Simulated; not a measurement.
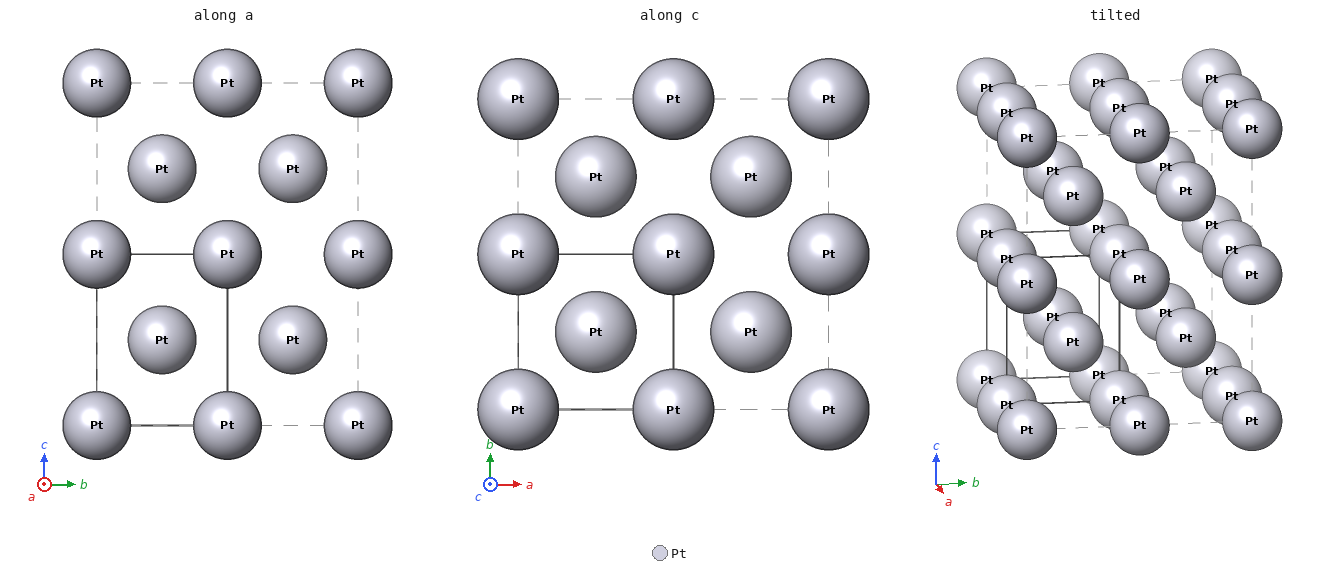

Spheres-only representation of a periodic structure, projected along the a axis, along the c axis and slightly off an axis. The conventional unit cell (solid box) is repeated to 2×2×2 cells.

Caption:

The element is platinum. It belongs to space group I4/mmm (No. 139) and has a body-centred tetragonal lattice. The cell holds two atoms. The neighbours of Pt are twelve Pt in a cuboctahedral arrangement.

The starting point was a measured structure from the Crystallography Open Database. It was relaxed with the program, DFT r2SCAN, scalar-relativistic, plane waves, PAW under a constraint or pressure on the cell, so some stress remains.

Run time: the r2SCAN cell relaxation behind this took 3.8 min (wall time) on one thread of Intel Xeon Platinum 8259CL (Skylake/Cascade Lake). Shared host; development build.
